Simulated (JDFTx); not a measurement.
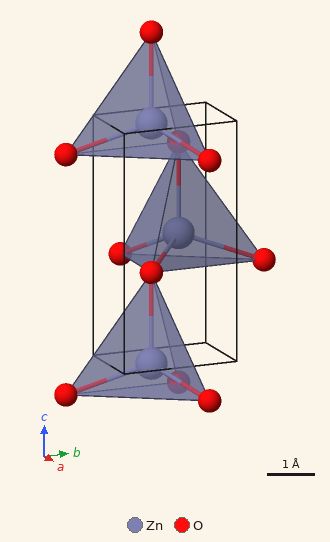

*The structure (polyhedral view of the cell of the calculation, seen slightly off an axis; polyhedra are completed across the faces of the cell). An atom can appear more than once, as a periodic image.*

**Single-point calculation of ZnO**

- system: ZnO (4 atoms in the cell)
- method: Kohn-Sham DFT of a periodic cell, PBEsol, PseudoDojo-SR-PBEsol-0.4.1-standard, no spin polarisation (JDFTx 1.7.0 (patched build))

The structure derives from an entry of the Crystallography Open Database.

## Log
```
*************** JDFTx 1.7.0 (patched build) ***************

Input parsed successfully to the following command list (including defaults):
[... the input with its defaults ...]

---------- Setting up symmetries ----------

Found 24 point-group symmetries of the bravais lattice
Found 12 space-group symmetries with basis
Applied RMS atom displacement 3.54511e-10 bohrs to make symmetries exact.

---------- Initializing the Grid ----------
R =
[       6.1403     -3.07015            0  ]
[            0      5.31766            0  ]
[            0            0      9.83736  ]
unit cell volume = 321.21
G =
[    1.02327   0.590785         -0  ]
[          0    1.18157          0  ]
[          0         -0   0.638706  ]
Minimum fftbox size, Smin = [  52  52  84  ]
Chosen fftbox size, S = [  54  54  84  ]

---------- Initializing tighter grid for wavefunction operations ----------
R =
[       6.1403     -3.07015            0  ]
[            0      5.31766            0  ]
[            0            0      9.83736  ]
unit cell volume = 321.21
G =
[    1.02327   0.590785         -0  ]
[          0    1.18157          0  ]
[          0         -0   0.638706  ]
Minimum fftbox size, Smin = [  36  36  60  ]
Chosen fftbox size, S = [  36  36  60  ]

---------- Exchange Correlation functional ----------
Initalized PBEsol GGA exchange.
Initalized PBEsol GGA correlation.

---------- Setting up pseudopotentials ----------
Width of ionic core gaussian charges (only for fluid interactions / plotting) set to 0

Reading pseudopotential file 'pseudo/Zn.upf':
  'Zn' pseudopotential, 'PBESOL' functional
  Generated using ONCVPSP code by D. R. Hamann
  20 valence electrons, 4 orbitals, 6 projectors, 1001 radial grid points, with lMax = 2
    3S    l: 0   occupation:  2.0   eigenvalue: -4.737836
    3P    l: 1   occupation:  6.0   eigenvalue: -3.059602
    3D    l: 2   occupation: 10.0   eigenvalue: -0.373698
    4S    l: 0   occupation:  2.0   eigenvalue: -0.220431
  Core radius for overlap checks: 1.79 bohrs.

Reading pseudopotential file 'pseudo/O.upf':
  'O' pseudopotential, 'PBESOL' functional
  Generated using ONCVPSP code by D. R. Hamann
  6 valence electrons, 2 orbitals, 5 projectors, 936 radial grid points, with lMax = 2
    2S    l: 0   occupation:  2.0   eigenvalue: -0.874950
    2P    l: 1   occupation:  4.0   eigenvalue: -0.329796
  Core radius for overlap checks: 1.39 bohrs.

Initialized 2 species with 4 total atoms.

Folded 1 k-points by 9x9x5 to 405 k-points.

---------- Setting up k-points, bands, fillings ----------
Adding inversion symmetry to k-mesh for non-inversion-symmetric unit cell.
Reduced to 36 k-points under symmetry.
Computing the number of bands and number of electrons
Calculating initial fillings.
nElectrons:  52.000000   nBands: 34   nStates: 36

----- Setting up reduced wavefunction bases (one per k-point) -----
average nbasis = 4176.131 , ideal nbasis = 4175.965

---------- Setting up ewald sum ----------
Optimum gaussian width for ewald sums = 2.168518 bohr.
Real space sum over 1089 unit cells with max indices [  5  5  4  ]
Reciprocal space sum over 2873 terms with max indices [  6  6  8  ]

---------- Allocating electronic variables ----------
Initializing wave functions:  linear combination of atomic orbitals
Note: number of bands (34) exceeds available atomic orbitals (28)
Zn pseudo-atom occupations:   s ( 2 2 )  p ( 6 )  d ( 10 )
O pseudo-atom occupations:   s ( 2 )  p ( 4 )
	FillingsUpdate:  mu: +0.595583287  nElectrons: 52.000000
LCAOMinimize: Iter:   0  F: -444.5478995193233231  |grad|_K:  5.422e-03  alpha:  1.000e+00
	FillingsUpdate:  mu: +0.426520091  nElectrons: 52.000000
LCAOMinimize: Iter:   1  F: -444.8182108220630653  |grad|_K:  9.439e-04  alpha:  3.411e-01  linmin: -4.115e-01  cgtest:  8.875e-01
LCAOMinimize: Encountered beta<0, resetting CG.
[... 7 lines of inner loops ...]
LCAOMinimize: Iter:   5  F: -444.8252987802946450  |grad|_K:  6.428e-08  alpha:  8.783e-01  linmin: -1.176e-03  cgtest:  1.143e-02
	FillingsUpdate:  mu: +0.397944644  nElectrons: 52.000000
LCAOMinimize: Iter:   6  F: -444.8252987803683141  |grad|_K:  1.365e-08  alpha:  8.553e-01  linmin:  9.964e-03  cgtest: -3.489e-02
LCAOMinimize: Converged (|Delta F|<1.000000e-06 for 2 iters).

-------- Electronic minimization -----------
Will mix electronic density at each iteration.
	FillingsUpdate:  mu: +0.397944644  nElectrons: 52.000000
	FillingsUpdate:  mu: +0.385489997  nElectrons: 52.000000
SCF: Cycle:  0   F: -444.939944228372894   dF: -1.146e-01   |Residual|: 2.446e-01   |deigs|: 7.293e-02
	FillingsUpdate:  mu: +0.359299183  nElectrons: 52.000000
SCF: Cycle:  1   F: -444.994912764853837   dF: -5.497e-02   |Residual|: 5.126e-02   |deigs|: 2.217e-02
	FillingsUpdate:  mu: +0.364083740  nElectrons: 52.000000
SCF: Cycle:  2   F: -444.997593800487721   dF: -2.681e-03   |Residual|: 1.965e-02   |deigs|: 4.569e-03
	FillingsUpdate:  mu: +0.365562944  nElectrons: 52.000000
SCF: Cycle:  3   F: -444.997604363689504   dF: -1.056e-05   |Residual|: 5.259e-03   |deigs|: 1.129e-03
	FillingsUpdate:  mu: +0.365555977  nElectrons: 52.000000
SCF: Cycle:  4   F: -444.997621826108855   dF: -1.746e-05   |Residual|: 1.834e-03   |deigs|: 1.251e-03
	FillingsUpdate:  mu: +0.365806531  nElectrons: 52.000000
SCF: Cycle:  5   F: -444.997624836081570   dF: -3.010e-06   |Residual|: 7.648e-04   |deigs|: 1.724e-04
	FillingsUpdate:  mu: +0.365888045  nElectrons: 52.000000
SCF: Cycle:  6   F: -444.997625049475005   dF: -2.134e-07   |Residual|: 4.068e-04   |deigs|: 1.403e-04
	FillingsUpdate:  mu: +0.365902256  nElectrons: 52.000000
SCF: Cycle:  7   F: -444.997625180035584   dF: -1.306e-07   |Residual|: 1.071e-04   |deigs|: 7.999e-05
	FillingsUpdate:  mu: +0.365902064  nElectrons: 52.000000
SCF: Cycle:  8   F: -444.997625195935484   dF: -1.590e-08   |Residual|: 2.196e-05   |deigs|: 1.439e-05
	FillingsUpdate:  mu: +0.365899288  nElectrons: 52.000000
SCF: Cycle:  9   F: -444.997625198361732   dF: -2.426e-09   |Residual|: 2.536e-05   |deigs|: 8.535e-06
	FillingsUpdate:  mu: +0.365898133  nElectrons: 52.000000
SCF: Cycle: 10   F: -444.997625199335005   dF: -9.733e-10   |Residual|: 3.938e-06   |deigs|: 1.097e-05
	FillingsUpdate:  mu: +0.365898532  nElectrons: 52.000000
SCF: Cycle: 11   F: -444.997625199517358   dF: -1.824e-10   |Residual|: 1.819e-06   |deigs|: 6.828e-06
SCF: Converged (|Delta E|<1.000000e-09 for 2 iters).

Setting wave functions to eigenvectors of Hamiltonian
Converging empty states (this may take a while): |deigs|: 3.723e-05

# Stress tensor in Cartesian coordinates [Eh/a0^3]:
[   8.5278e-05            0            0  ]
[            0   8.5278e-05            0  ]
[            0            0  3.04591e-05  ]

# Ionic positions in lattice coordinates:
ion Zn   0.666666666666667   0.333333333333333   0.000000000000000 1
ion Zn   0.333333333333333   0.666666666666667   0.500000000000000 1
ion O   0.333333333333333   0.666666666666667   0.879010000000000 1
ion O   0.666666666666667   0.333333333333333   0.379010000000000 1

# Forces in Cartesian coordinates:
force Zn  -0.000000000000000  -0.000000000000000  -0.001195242485432 1
force Zn  -0.000000000000000   0.000000000000000  -0.001195242485432 1
force O   0.000000000000000  -0.000000000000000   0.001198591473260 1
force O   0.000000000000000  -0.000000000000000   0.001198591473260 1

# Energy components:
   Eewald =     -253.7130673563347614
       EH =      162.8766115847536469
     Eloc =     -412.9477806525130745
      Enl =     -101.5045195002975902
      Exc =      -52.8181513635254021
 Exc_core =        5.8595393452542730
       KE =      207.2497429271818987
-------------------------------------
     Etot =     -444.9976250154811055
       TS =        0.0000001840362351
-------------------------------------
        F =     -444.9976251995173584

IonicMinimize: Iter:   0  F: -444.997625199517358  |grad|_K:  6.910e-04
IonicMinimize: None of the convergence criteria satisfied after 0 iterations.

#--- Lowdin population analysis ---
# oxidation-state Zn +1.407 +1.407
# oxidation-state O -1.214 -1.214

Dumping 'run.eigStats' ...
	eMin: -4.173949 at state 0 ( [ +0.000000 +0.000000 +0.000000 ] spin 0 )
	HOMO: +0.350403 at state 0 ( [ +0.000000 +0.000000 +0.000000 ] spin 0 )
	mu  : +0.365898
	LUMO: +0.378426 at state 0 ( [ +0.000000 +0.000000 +0.000000 ] spin 0 )
	eMax: +0.928599 at state 35 ( [ +0.333333 +0.333333 +0.400000 ] spin 0 )
	HOMO-LUMO gap: +0.028023
	Optical gap  : +0.028023 at state 0 ( [ +0.000000 +0.000000 +0.000000 ] spin 0 )
Done!
```

The run was set up as follows.

## Input
```
lattice \
    6.1403022146    -3.0701511073     0.0000000000 \
    0.0000000000     5.3176577047     0.0000000000 \
    0.0000000000     0.0000000000     9.8373642945
coords-type Lattice
ion Zn     0.6666666667     0.3333333333     0.0000000000 1
ion Zn     0.3333333333     0.6666666667     0.5000000000 1
ion O      0.3333333333     0.6666666667     0.8790100000 1
ion O      0.6666666667     0.3333333333     0.3790100000 1

ion-species pseudo/Zn.upf
ion-species pseudo/O.upf
elec-cutoff 42 336
elec-ex-corr gga-PBEsol
kpoint-folding 9 9 5
elec-smearing Fermi 0.0018374661
elec-n-bands 34
electronic-SCF nIterations 100 energyDiffThreshold 1e-09
electronic-minimize nIterations 30 energyDiffThreshold 1e-7
converge-empty-states yes
forces-output-coords Cartesian

dump-name run.$VAR
dump End Ecomponents EigStats BandEigs Kpoints Forces Stress ElecDensity Dtot KEdensity
```

Launched with:
```bash
jdftx -c 1 -i ZnO.in -o ZnO.out
```

## Key numbers

```json
{"quantity": "outcome", "value": "converged"}
{"quantity": "space group (tolerance 0.01 Å)", "value": "P6₃mc (186)"}
{"quantity": "electrons treated", "value": "52"}
{"quantity": "free energy", "value": "−12109.0023 eV"}
{"quantity": "gap on the k-point mesh", "value": "0.76 eV"}
{"quantity": "pressure", "value": "−1.97 GPa"}
{"quantity": "largest force (length of the vector)", "value": "0.062 eV/Å"}
{"quantity": "hardware", "value": "1 thread of AMD EPYC (Zen 3), 32 GiB of memory available, shared host"}
{"quantity": "wall time", "value": "2.5 min"}
{"quantity": "peak memory", "value": "0.28 GiB"}
```
